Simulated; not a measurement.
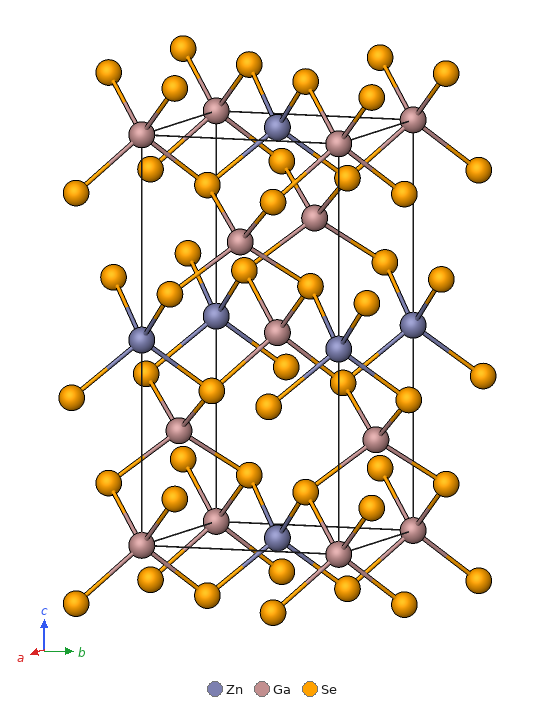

Crystal structure, ball-and-stick style, seen slightly off an axis. Thin lines show the conventional unit cell, with boundary atoms drawn in all their periodic places. Bonded neighbours in the next cells are drawn too.

ZnGa2Se4, space group I-4 (No. 82), a = 5.567 Å, b = 5.567 Å, c = 10.936 Å, α = 90.00°, β = 90.00°, γ = 90.00°. The structure was taken from a structure listed in the Materials Project. Earlier steps of the study, as a rule a relaxation of our own, may have changed the cell and positions, so they can lie some per cent off the listed ones. The program was used for an electronic-structure calculation on it.

This one geometry was computed with an electronic-structure code (DFT, plane waves, PAW) at five levels of theory: PBE, HSE06, PBE0, PBE with spin-orbit coupling and r2SCAN. It was relaxed beforehand with r2SCAN.

Q: Which level gives the highest pressure at this volume, and what does that say about its equilibrium volume?

A: Highest: PBE (2.3 GPa) and PBE with spin-orbit coupling (2.3 GPa), which points to the largest equilibrium volume. Lowest, with the smallest volume: PBE0 (0.4 GPa) and r2SCAN (0.0 GPa). Levels within 0.5 GPa of each other can't be told apart.

Q: How does the band gap change with the level of theory?

A: PBE with spin-orbit coupling: a gap of 1.41 eV, direct; PBE: a gap of 1.54 eV, direct; r2SCAN: a gap of 2.04 eV, direct; HSE06: a gap of 2.52 eV, direct; PBE0: a gap of 3.15 eV, direct.

Q: Collect the results in a table.

A:
| level | cutoff (eV) | k-mesh of the run's cell | gap (eV) | pressure (GPa) |
| --- | --- | --- | --- | --- |
| PBE | 420 | 6×6×6 | 1.54 | 2.3 |
| HSE06 | 420 | 4×4×4 | 2.52 | 0.5 |
| PBE0 | 420 | 4×4×4 | 3.15 | 0.4 |
| PBE with spin-orbit coupling | 420 | 6×6×6 | 1.41 | 2.3 |
| r2SCAN | 500 | 6×6×6 | 2.04 | 0.0 |

Gaps are taken on the k-mesh, the band path or extra points of each run.

Timing: 5 timed runs behind this (inputs of 7 atoms) took 22 s to 4 min of wall time each (median 1.9 min), on 4 threads of Arm Neoverse V1. Among them: PBE band structure, 22 s; r2SCAN single point, 27 s; HSE06 single point, 3.9 min; PBE0 single point, 4 min. Launch command: `dft run input.yaml --threads 4 --pin off --max-ram 5529MiB --backend cpu --events-out ev --progress --plain --runs-dir out`. This isn't a like-for-like benchmark. The hosts were shared with other jobs. The program was a development build.
